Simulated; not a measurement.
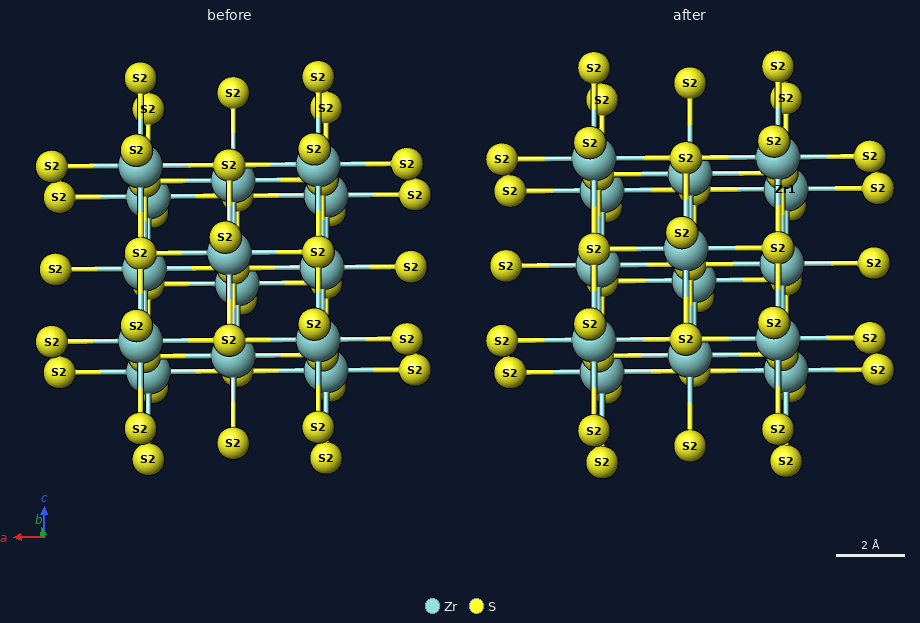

Left: a symmetric starting cell of ZrS. Right: the same structure after one change, at the same scale. The picture is a ball-and-stick view of the conventional cell (4 times the calculation's cell), seen from a free direction. Lengths and directions refer to the drawn axes.

Method: DFT PBE, scalar-relativistic, plane waves, PAW. Settings: plane-wave cutoff 420 eV; k-point mesh 14 × 14 × 14; occupations gaussian; smearing width 0.1 eV; no spin polarisation.

Q: What was changed?

A: All lengths are scaled by +3.5 % (volume +11.0 %), the atoms keeping their fractional coordinates. No relaxation follows. The starting cell wasn't computed here and needn't be at equilibrium, so the pressure needn't be due to the change alone.

Q: What does the change do?

A: The pressure is −11.9 GPa (not all of it need come from the change, since the unchanged cell can be under pressure at this level too). All forces vanish by symmetry. Some distances before and after: S–Zr 2.625 → 2.718 Å. The space group stays Fm-3m (No. 225).

Run time: the PBE single point behind this (2 atoms in its input) took 3.1 s of wall time on one thread (processor not recorded). The program was a development build.
